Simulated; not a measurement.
System: a (110) slab cut from IrO₂ (P4_2/mnm), unrelaxed, ended by IrO above and O below, 24 atoms in the cell.

```cif
data_structure
_symmetry_space_group_name_H-M 'P 1'
_symmetry_Int_Tables_number 1
_cell_length_a 3.1536
_cell_length_b 6.3236
_cell_length_c 26.4381
_cell_angle_alpha 90.000
_cell_angle_beta 90.000
_cell_angle_gamma 90.000
_cell_volume 527.23
loop_
_atom_site_label
_atom_site_type_symbol
_atom_site_fract_x
_atom_site_fract_y
_atom_site_fract_z
_atom_site_occupancy
O1 O 0.00000 0.50000 0.28368 1
O2 O 0.00000 0.00000 0.31180 1
Ir1 Ir 0.00000 0.50000 0.35754 1
Ir2 Ir 0.50000 0.00000 0.35754 1
O3 O 0.50000 0.30878 0.35754 1
O4 O 0.50000 0.69122 0.35754 1
O5 O 0.00000 0.00000 0.40328 1
O6 O 0.00000 0.50000 0.43139 1
Ir3 Ir 0.00000 0.00000 0.47713 1
Ir4 Ir 0.50000 0.50000 0.47713 1
O7 O 0.50000 0.80878 0.47713 1
O8 O 0.50000 0.19122 0.47713 1
O9 O 0.00000 0.50000 0.52287 1
O10 O 0.00000 0.00000 0.55099 1
Ir5 Ir 0.00000 0.50000 0.59672 1
Ir6 Ir 0.50000 0.00000 0.59672 1
O11 O 0.50000 0.30878 0.59672 1
O12 O 0.50000 0.69122 0.59672 1
O13 O 0.00000 0.00000 0.64246 1
O14 O 0.00000 0.50000 0.67058 1
Ir7 Ir 0.00000 0.00000 0.71632 1
Ir8 Ir 0.50000 0.50000 0.71632 1
O15 O 0.50000 0.80878 0.71632 1
O16 O 0.50000 0.19122 0.71632 1
```

Level of theory: DFT PBEsol, scalar-relativistic, plane waves, PAW, no spin polarisation, 11×6×1 k mesh, Gaussian smearing of 0.1 eV.

What does the potential across the slab give for the work function?

The work function is 4.50 eV at the right face and 8.14 eV at the left. The vacuum level is 3.65 eV higher at the left than at the right, so the slab carries a dipole along its normal; the ramp in the vacuum, at or near the edge of the plot, is the dipole correction that keeps each side flat. The outermost atoms are 11.4 Å apart, which leaves 15.0 Å of vacuum in a cell 26.4 Å high.

The atoms aren't at rest in this cell (largest force 5.7 eV/Å), so the relaxed material can differ. Spin-orbit coupling is left out, which matters for Ir.

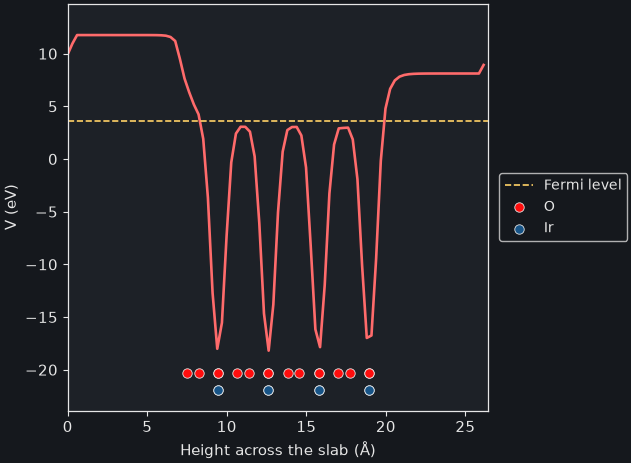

Plane-averaged electrostatic potential energy of an electron across the slab; circles at the bottom mark the heights of the atoms.

Run time: the PBEsol single point behind this (24 atoms in its input) took 2.7 min of wall time on 2 threads of Intel Xeon Platinum 8488C (Sapphire Rapids), with a peak memory of 1.9 GiB. Launch command: `dft run input.yaml --threads 2 --pin off --max-ram 5120MiB --backend cpu --events-out ev --progress --plain --runs-dir out`. The host was shared, so the time is rough. The program was a development build.
